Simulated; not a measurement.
Take the following structure.

```yaml
crystal:
  lattice:
    - [3.17906, 0.00000, 0.00000]
    - [0.00000, 3.17906, 0.00000]
    - [0.00000, 0.00000, 3.17906]
  atoms:
    - { symbol: Ti, position: [0.43709, 0.50000, 0.46854] }
    - { symbol: Al, position: [0.00000, 0.00000, 0.00000] }
```

Characterise the structure given above.

The solid is TiAl. The lattice is primitive monoclinic and the space group Pm (No. 6). The cell comprises 1 formula unit: 1 Ti, 1 Al. Counting atoms within bonding range gives coordination numbers of Ti 6 and Al 6. Some metal-metal contacts may not be counted.

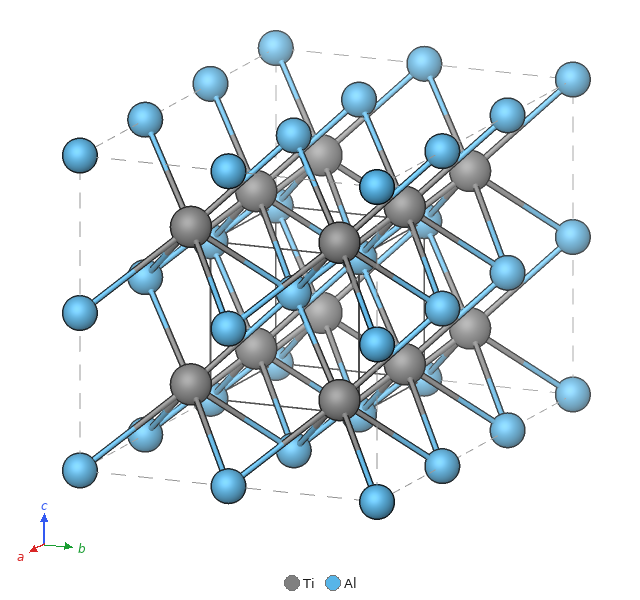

An orthographic ball-and-stick view of the structure, slightly off an axis. One conventional unit cell is drawn solid; the view covers 3×2×2 cells. Colours: titanium grey, aluminium blue.

Starting structure: a structure listed in the Materials Project. The cell was then strained or its atoms displaced on purpose. The program was used for an electronic-structure calculation on it.

At this level of theory the cell isn't at rest (force components up to 1.3 eV/Å), so its distances can differ from those at equilibrium, the more so the softer the solid.

The PBEsol single point behind this (2 atoms in its input) needed 93 s of wall time on one thread of Intel Xeon at 2.5 GHz (Skylake/Cascade Lake), with a peak memory of 0.84 GiB. Command: `dft run input.yaml --threads 1 --pin off --max-ram 2560MiB --backend cpu --events-out ev --progress --plain --runs-dir out`. The host was shared, so the time is rough. The program was a development build.
